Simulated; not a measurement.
Run report: BP, single-point calculation

BP (F-43m, 2 atoms in the cell), computed with DFT PBE, scalar-relativistic, plane waves, PAW, no spin polarisation.

The structure derives from an entry of the Crystallography Open Database. It belongs to a series of runs on one base structure; here: volume × 1.040. Figures and captions count atoms from 1; the log counts them from 0 in places.

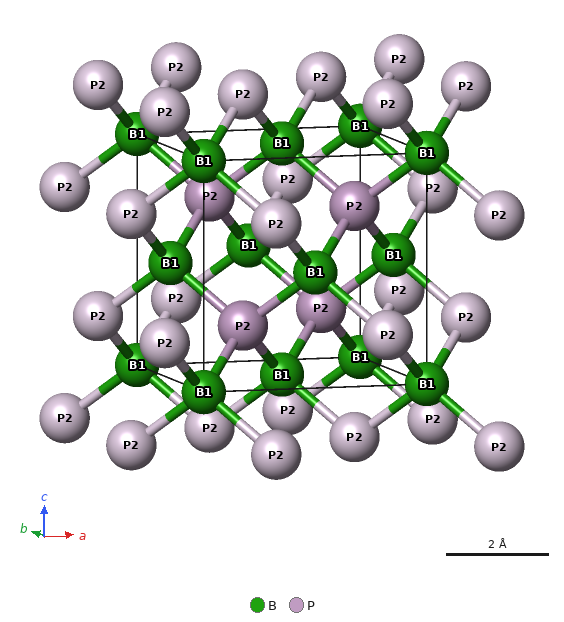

Fig. 1: The structure as given in the input (ball-and-stick view of the cell 4 times as large as that of the calculation, set on its symmetry axes, seen slightly off an axis; neighbours outside the cell are drawn fainter; atoms are numbered from 1 in the order of the input). An atom can appear more than once, as a periodic image.

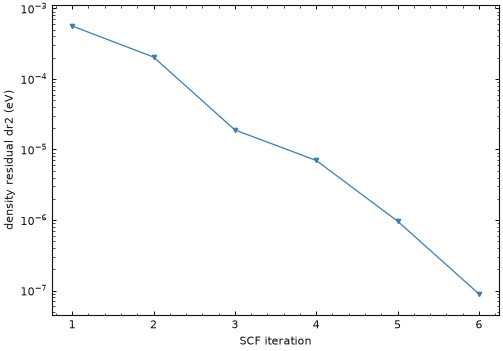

Fig. 2: Convergence of the self-consistent field: density residual dr2 against the SCF iteration. The residual falls at every step.

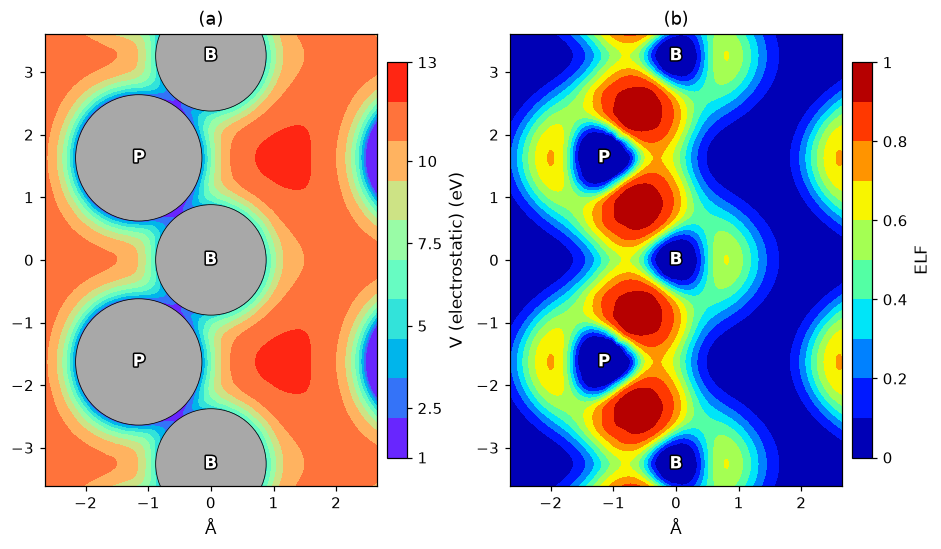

Fig. 3: (a) electrostatic potential energy of an electron; (b) ELF on the (110) plane of the conventional cell. Grey discs, where drawn, cover atomic cores. Atoms in the plane: B and P. B–P (2.00 Å): the ELF peaks at about 0.95 between the atoms, which marks a covalent bond. Outside the cores the potential energy rises away from the atoms and is highest about 2.0 Å from the nearest atoms; outside the discs it spans about 11 eV, and its zero is arbitrary. The fields are those of the smooth PAW valence density.

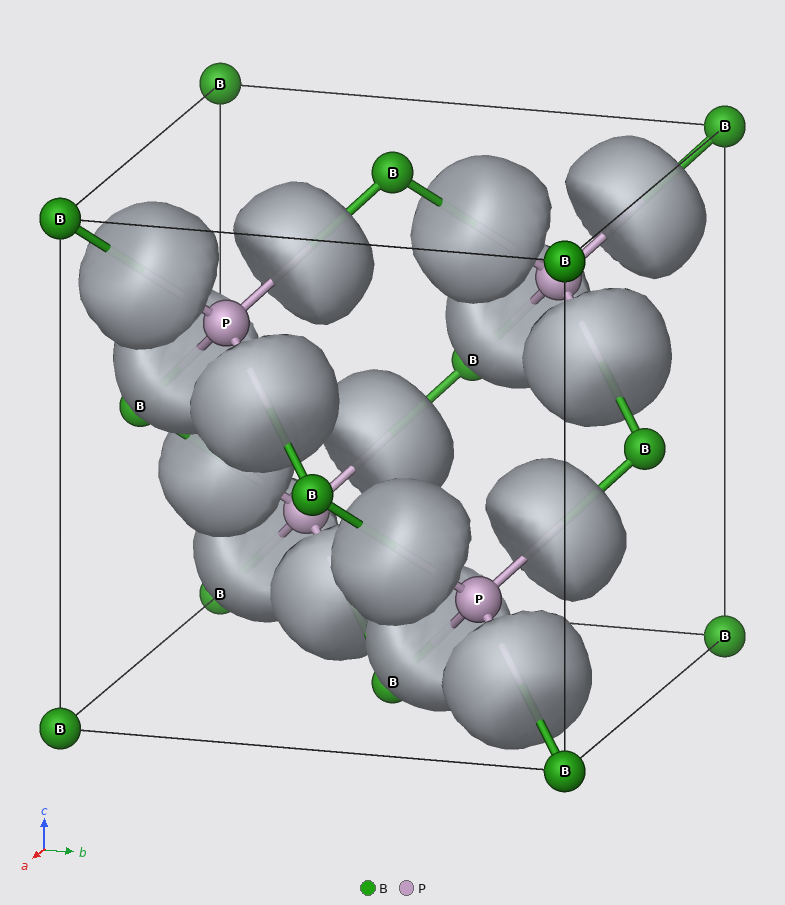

Fig. 4: Isosurface of the electron localisation function at 0.75 (grey), seen slightly off an axis. Core shells and regions of very low density are left out. Sticks mark near contacts. The outline is the cell set on symmetry axes.

The input and output of the run follow.

### Input file
```yaml
crystal:
  lattice:
    - [0.0, 2.3041385653, 2.3041385653]
    - [2.3041385653, 0.0, 2.3041385653]
    - [2.3041385653, 2.3041385653, 0.0]
  atoms:
    - { symbol: B, position: [0.0, 0.0, 0.0] }
    - { symbol: P, position: [0.75, 0.75, 0.75] }
basis:
  ecutwfc: 420
  ecutrho_ratio: 4
kpoints:
  mp_grid: { grid: [12, 12, 12] }
hamiltonian:
  xc: pbe
scf:
  occupations: { method: gaussian, width: 0.05 }
output:
  forces: true
  stress: true
  eigenvalues: true
  write_density: true
  write_potential: true
  elf: true
  volumetric_format: npy
```

Command:
```bash
dft run input.yaml --threads 4 --pin off --max-ram 7168MiB --backend cpu --events-out ev --progress --plain --runs-dir out
```

### What the program printed
```
Engine: dft, aarch64-unknown-linux-gnu
Pseudopotentials: kind: paw
Pseudopotential: B, paw, valence charge 3, recommended cutoff 420 eV (normal), B.paw
Pseudopotential: P, paw, valence charge 5, recommended cutoff 420 eV (normal), P.paw
Functional definition: PBE
  parameter kappa = 0.804
  parameter beta = 0.06672455060314922
  exchange = pbe_x(kappa = kappa, mu = beta*pi^2/3)
  correlation = pbe_c(beta = beta)
Crystal: 2 atoms, lattice volume = 24.466 Å³
Basis set: ecut = 420 eV, 531 PW (Γ), exchange–correlation on 48×48×48 points (8 copies of the dense FFT grid, shifted against one another)
Bands: 8, of which v1, the nominal top of the filled ones, is band 4 counted from 1 (3 counted from 0)
Symmetry: 24 space group operations
Space group: F-43m (ITA 216), of the structure as read, at distance tolerance 2.9e-5 Å
k-points: 72 of 1728 (time reversal used)
Non-local potential: B, projectors of the file, l = 0: 2, l = 1: 2, l = 2: 1
Non-local potential: P, projectors of the file, l = 0: 2, l = 1: 2, l = 2: 2
PAW form: soft (Blöchl's): semilocal exchange-correlation on the pseudo side does not see the compensation charge
PAW one-centre angular grid: B, 110 points (default); XC on 64 Gauss nodes
PAW one-centre angular grid: P, 110 points (default); XC on 64 Gauss nodes
Initial density: superposition of atomic densities (neutral atoms: chi_scale 0, normalization atom), corrected by the library's trained network
Initial wavefunctions: pseudopotential atomic-orbital guess
Functional: x = pbe(κ = 0.804, μ = 0.2195149727645171), c = pbe(β = 0.06672455060314922)
SCF iter   1: F=—  HF=-912.429345 eV  |F-HF|=—  |Δ(HF+E_count)|=         —  Δρ=1.53e-3  dr2=5.62e-4  ethr=1.77e-3  ⟨swp⟩=6.1  Hψ=5323  notcnv=0
preconditioner: auto → none  [insulator: Δε(μ)=1.301 eV  Ē_g=12.456 eV  σ=0.050 eV  W_gap=1.00  n_scr=0 (ndim 8)  ℏωp=21.2 eV  f_vac=0.000  D(μ)=0.00/eV (n_scr^D=0)  ε∞_Penn≈3.9]
SCF iter   2: F=—  HF=-912.429432 eV  |F-HF|=—  |Δ(HF+E_count)|=   8.75e-5  Δρ=8.89e-4  dr2=2.04e-4  ethr=7.02e-6  ⟨swp⟩=2.1  Hψ=1451  notcnv=0
SCF iter   3: F=—  HF=-912.429385 eV  |F-HF|=—  |Δ(HF+E_count)|=   4.70e-5  Δρ=3.97e-4  dr2=1.89e-5  ethr=2.55e-6  ⟨swp⟩=2.1  Hψ=811  notcnv=0
SCF iter   4: F=—  HF=-912.429405 eV  |F-HF|=—  |Δ(HF+E_count)|=   2.00e-5  Δρ=1.48e-4  dr2=6.98e-6  ethr=2.36e-7  ⟨swp⟩=2.0  Hψ=862  notcnv=0
SCF iter   5: F=—  HF=-912.429404 eV  |F-HF|=—  |Δ(HF+E_count)|=   1.69e-6  Δρ=5.46e-5  dr2=9.62e-7  ethr=8.72e-8  ⟨swp⟩=1.9  Hψ=749  notcnv=0
SCF iter   6: F=-912.429403 eV  HF=-912.429403 eV  |F-HF|=6.50e-8  |Δ(HF+E_count)|=   2.52e-7  Δρ=1.67e-5  dr2=8.94e-8  ethr=1.25e-9  ⟨swp⟩=7.7  Hψ=4294  notcnv=0
SCF 1 converged in 6 iterations: F = -912.429403 eV  dr2 = 8.94e-8
  greatest PAW one-centre occupation: 0.772 electrons in one spin orbital (limit 2), on the P atom at site 1 (counted from 0), in its partial waves of l = 0
SCF converged after 6 iterations
Free energy (F): -912.429403 eV
Harris-Foulkes:  -912.429403 eV  (|F-HF|=6.50e-8)
Internal energy: -912.429403 eV  (E = F + TS)
E sigma→0 (E₀):  -912.429403 eV
Fermi energy:    9.296202 eV
--- Per-component energies (eV) ---
  E_band       = 18.645815
  E_kinetic    = 119.448439
  E_local      = -71.189033  (includes V_loc(G=0)·N_el)
  E_nonlocal   = 44.750722
  E_hartree    = 17.641610
  E_xc         = -94.095010
  E_vxc        = -99.536532  (∫ρ·V_xc dr)
  E_paw        = -647.848415  (= ΣΔE_a)
  E_vpaw       = -10.111391  (= ΣTr[D̂ρ^β])
  E_aug_tail   = 0.000000  (compensation charges beyond the density's cutoff)
  E_ewald      = -281.137716
  E_smearing   = -0.000000  (= −TS)
  E_closure    = 0.000000  (closes the sum)
  Σ components = -912.429403   (vs F -912.429403, Δ=0.00e0)
--- Forces (eV/Å), atoms counted from 1 ---
  atom   1  B     -0.00000000     0.00000000    -0.00000000
  atom   2  P      0.00000000     0.00000000    -0.00000000
  max |Σ_I F_I| component: 2.78e-16 eV/Å
--- Stress (GPa, compression-positive) ---
       -5.892575      -0.000000      -0.000000
        0.000000      -5.892575       0.000000
        0.000000       0.000000      -5.892575
  P = ⅓ Tr σ = -5.8926 GPa (-58.926 kbar)
--- Band table (eV; the first three rows and the last of 72) ---
  k-point 0: bands = ["-6.4065", "8.6445", "8.6445", "8.6445", "11.9845", "11.9845", "11.9845", "15.3251"]
  k-point 1: bands = ["-6.2860", "7.7084", "8.4405", "8.4405", "12.2668", "12.2668", "12.3009", "15.7259"]
  k-point 2: bands = ["-5.9281", "5.8856", "8.0065", "8.0065", "12.4930", "12.8542", "12.8542", "16.7392"]
  k-point 71: bands = ["-1.5550", "0.7782", "3.2357", "3.4407", "13.9809", "15.3037", "15.6055", "15.8184"]
```

### Key numbers

| quantity | value |
| --- | --- |
| outcome | converged |
| space group (tolerance 0.01 Å) | F-43m (216) |
| electrons treated | 8 |
| free energy | −912.4294 eV |
| Fermi energy | 9.296 eV |
| gap on the k-point mesh | 1.30 eV |
| pressure | −5.89 GPa |
| largest force (length of the vector) | under 0.001 eV/Å |
| hardware | 4 threads of Arm Neoverse V2, 24 GiB of memory available, shared host |
| wall time | 0.8 s (CPU time 2.6 s) |
| peak memory | 0.29 GiB |

### Remarks

The cell is under a tension of 5.9 GPa at this level, so it is not at its volume of zero pressure.
